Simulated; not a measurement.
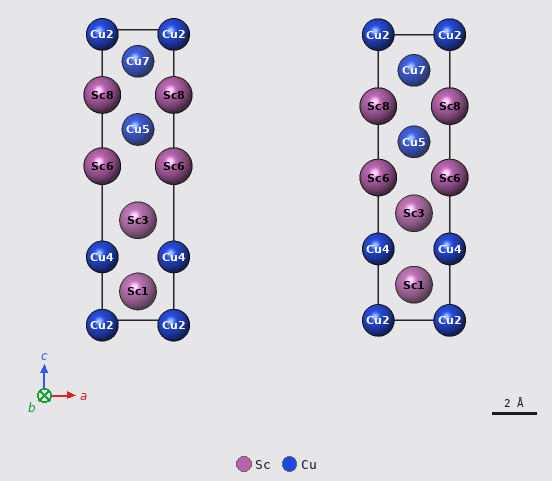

Two geometries of an interface cell of composition ScCu, drawn at one scale. One is the start of a relaxation, the other its converged end. A spheres-only model of the cell of the calculation, seen along the b axis.

The calculation used an electronic-structure code, DFT PBE, scalar-relativistic, plane waves, PAW. (plane-wave cutoff 420 eV; k-point mesh 10 × 10 × 3; occupations gaussian; smearing width 0.1 eV; no spin polarisation; cell relaxed at fixed a, b, alpha, beta, gamma; force threshold 0.02 eV/Å; at most 45 steps)

**Which one is relaxed?**

The left one is the relaxed one. Case: antiphase boundary on (0 0 1), species swapped. The largest moves relative to the cell, 0.42 Å, are those of Cu4 and Cu5. Cu5 goes along +c. Largest moves by element: Cu 0.42 Å, Sc 0.40 Å. The drawn cell changes as follows: a = b unchanged at 3.259 Å, c 13.035 → 13.263 Å (+1.8 %); the volume changes by +1.8 %. Some distances before and after: Sc3–Sc6 2.822 → 3.376 Å, Cu2–Sc8 3.259 → 2.763 Å, Cu2–Cu7 2.822 → 2.611 Å, Cu7–Sc8 2.822 → 2.769 Å. The energy falls by 1.173 eV per cell of the calculation in 5 accepted moves (6 points after the start). The largest force component goes from 2.1 to 0.0026 eV/Å. The pressure goes from 1.17 to −0.01 GPa. The SCF was repeated once at an unchanged geometry on a basis and grid sized afresh for the cell, which shifted the energy by 0.6 meV per cell of the calculation at most. Cost: 95 s on 2 threads of Arm Neoverse V2 (shared host), peak memory 0.64 GiB.
